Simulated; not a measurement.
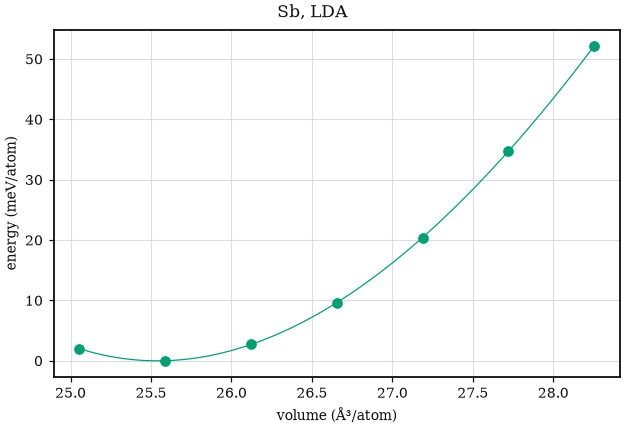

The figure shows the energy against volume for Sb, space group P6_3/mmc (No. 194).

The given structure:
```yaml
crystal:
  lattice:
    - [3.35453, 0.00000, 0.00000]
    - [-1.67727, 2.90511, 0.00000]
    - [0.00000, 0.00000, 5.47016]
  atoms:
    - { symbol: Sb, position: [0.66667, 0.33333, 0.75000] }
    - { symbol: Sb, position: [0.33333, 0.66667, 0.25000] }
```

Method: all-electron LAPW DFT, no spin polarisation; energies at scaled volumes of the given cell, shape and fractions fixed, counted from the fit's minimum, third-order Birch-Murnaghan fit. Level: LDA.

k mesh 9×9×5; occupations Fermi–Dirac; smearing width 0.05 eV; potentials all electron LAPW, scalar relativistic; program settings basis error eV/atom 0.001.

This calculation gives: equilibrium volume 25.54 Å³/atom and bulk modulus 68.0 GPa.

Now the level changes from LDA to PBEsol. Predict the effect.

The equilibrium volume rises from 25.54 to 25.99 Å³/atom (+1.8 %) and the bulk modulus falls from 68.0 to 66.2 GPa (−2.6 %).

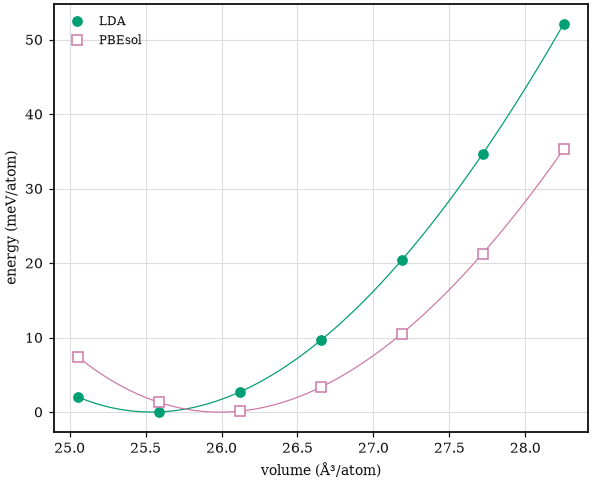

The two results together.

For both, limits of the calculation: the atomic fractions, and in a volume scan the shape, are frozen while scaling, which makes layered, chain and framework solids too stiff.

V0 and the bulk modulus come from third-order Birch–Murnaghan fits.

Wall time of the runs with 2 atoms in the input: LDA equation of state, 31 s; PBEsol equation of state, 32 s. They ran on one thread of Intel Xeon Platinum 8488C (Sapphire Rapids). Each time covers all that its run computed. The hosts were shared with other jobs. The program was a development build.
